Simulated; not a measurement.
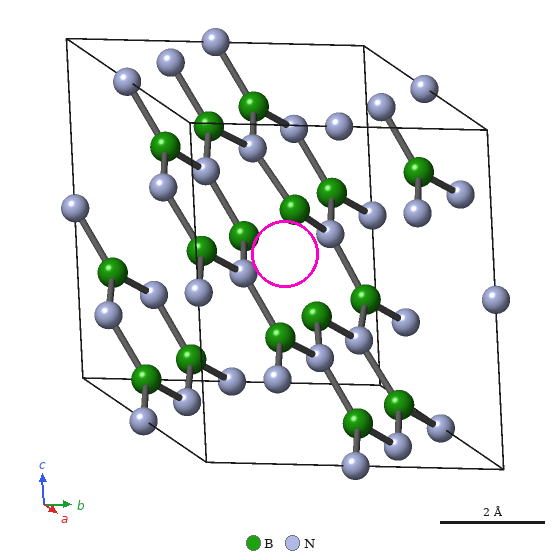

Shown here is a ball-and-stick view of the crystal, taken slightly off an axis. The parallelepiped is the supercell. The host is BN, in a cell of 32 sites, and the cell is neutral. A ring marks the defect's site.

**Which defect is modelled here, and what are its neighbours?**

A nitrogen vacancy. Around the empty site lie three B at about 1.3 to 1.4 Å.

Electronic-structure method: DFT PBE+D3(BJ), scalar-relativistic, plane waves, PAW. Parameters: a cutoff energy of 420 eV, 2×2×2 k-mesh, Gaussian smearing of 0.01 eV, collinear spins.

**Is there a net moment in the defective cell?**

Yes, a net moment of 1.0 μB per cell in this solution.

The atoms were relaxed in the host's cell with DFT PBE+D3(BJ), scalar-relativistic, plane waves, PAW.

Timing: the PBE+D3(BJ) relaxation behind this (31 atoms in its input) needed 91 s (wall time) on 4 threads of AMD EPYC 7R43 (Zen 3), with a peak memory of 0.89 GiB. The machine was shared, and the program was a development build.
